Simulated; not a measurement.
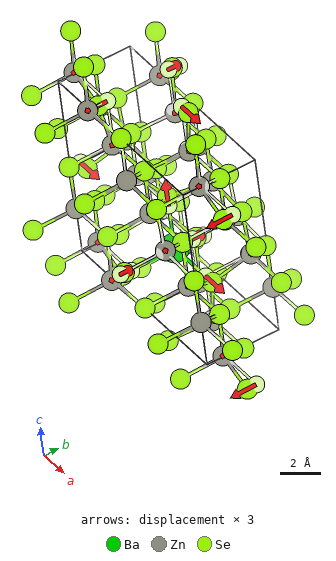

This is a relaxation of a defect cell of composition BaZn$_{15}$Se$_{16}$. The starting structure is drawn faded, the final one solid; red arrows show the displacements, 3 times their true length.

A ball-and-stick model of the cell of the calculation (origin shifted), seen slightly off an axis.

These are results of DFT PBE, scalar-relativistic, plane waves, PAW, not measurements. Settings: plane-wave cutoff 420 eV; k-point mesh 2 × 2 × 2; occupations gaussian; smearing width 0.02 eV; mesh shifted by (0.5, 0.5, 0.5); no spin polarisation; atoms relaxed in a fixed cell; force threshold 0.03 eV/Å; at most 40 steps.

What happened in the run?

Answer. The largest moves, 0.51 Å, are those of Se atoms. Largest moves by element: Se 0.51 Å, Zn 0.11 Å. Ba stays in place. The cell stays as it was. Some distances before and after: Ba–Se 2.482 → 2.995 Å, Se–Zn 2.482 → 2.431 Å, Se–Zn 2.482 → 2.458 Å. Among the angles between lasting bonds that change: Se–Zn–Se 109.5° → 98.7°, Ba–Se–Zn 109.5° → 99.6°, Zn–Se–Zn 109.5° → 117.3°. The energy falls by 5.306 eV per cell of the calculation in 5 geometry steps. Largest force component: 3.7 eV/Å at the start, 0.017 eV/Å at the end.

The PBE relaxation behind this (32 atoms in its input) needed 82 s on 8 threads of Arm Neoverse V1, with a peak memory of 2.3 GiB. Launch command: `dft run input.yaml --threads 8 --pin off --max-ram 16384MiB --backend cpu --events-out ev --progress --plain --runs-dir out`. The host was shared, and the program was a development build.
